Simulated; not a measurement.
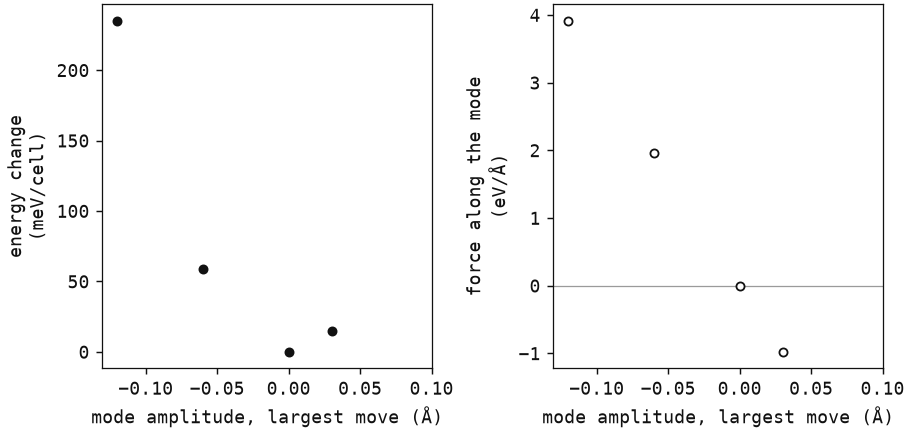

Plotted: energy change and force along the mode against mode amplitude for SiNi₃, space group Pm-3m (No. 221).

The given structure:
```
CELL_PARAMETERS angstrom
3.50626 0.00000 0.00000
0.00000 3.50626 0.00000
0.00000 0.00000 7.01252
ATOMIC_POSITIONS crystal
Si 0.00000 0.00000 0.00000
Si 0.00000 0.00000 0.50000
Ni 0.00000 0.50000 0.25000
Ni 0.00000 0.50000 0.75000
Ni 0.50000 0.00000 0.25000
Ni 0.50000 0.00000 0.75000
Ni 0.50000 0.50000 0.00000
Ni 0.50000 0.50000 0.50000
```

Displacement pattern for amplitude 1 (x, y, z for each atom, in the order of the cell):
| atom | x | y | z |
| --- | --- | --- | --- |
| Si1 | 0.00 | 0.00 | 0.00 |
| Si2 | 0.00 | 0.00 | 0.00 |
| Ni3 | 0.00 | 0.00 | −1.00 |
| Ni4 | 0.00 | 0.00 | −1.00 |
| Ni5 | 0.00 | 0.00 | 1.00 |
| Ni6 | 0.00 | 0.00 | 1.00 |
| Ni7 | 0.00 | 0.00 | 0.00 |
| Ni8 | 0.00 | 0.00 | 0.00 |

How it was computed, with an electronic-structure code: a normal mode of the cell frozen into a crystal at growing amplitude, by plane-wave density functional theory with PAW datasets, free energies less that of the undisturbed cell; scalar-relativistic. Level: PBE, no spin polarisation.

wave cutoff 420 eV; k mesh 14×14×8; occupations Gaussian; smearing width 0.15 eV; k shift (0, 0, 0) (mesh steps); start relaxed.

The point at mode amplitude 0.09 Å is left out of the plot. What does the calculation give there?

```csv
"mode amplitude, largest move (Å)",energy change (meV/cell),force along the mode (eV/Å)
0.09,132.2,-2.94
```

Note: no spin polarisation, a magnetic state may lie lower.

Run times: 5 of the runs behind this (PBE single point; inputs of 8 atoms) took 32 to 55 s of wall time each (median 48 s), on 2 threads of Intel Xeon Platinum 8375C (Ice Lake). Launch command: `dft run input.yaml --threads 2 --pin off --max-ram 5120MiB --backend cpu --events-out ev --progress --plain --runs-dir out`. The hosts were shared, and the program was a development build.
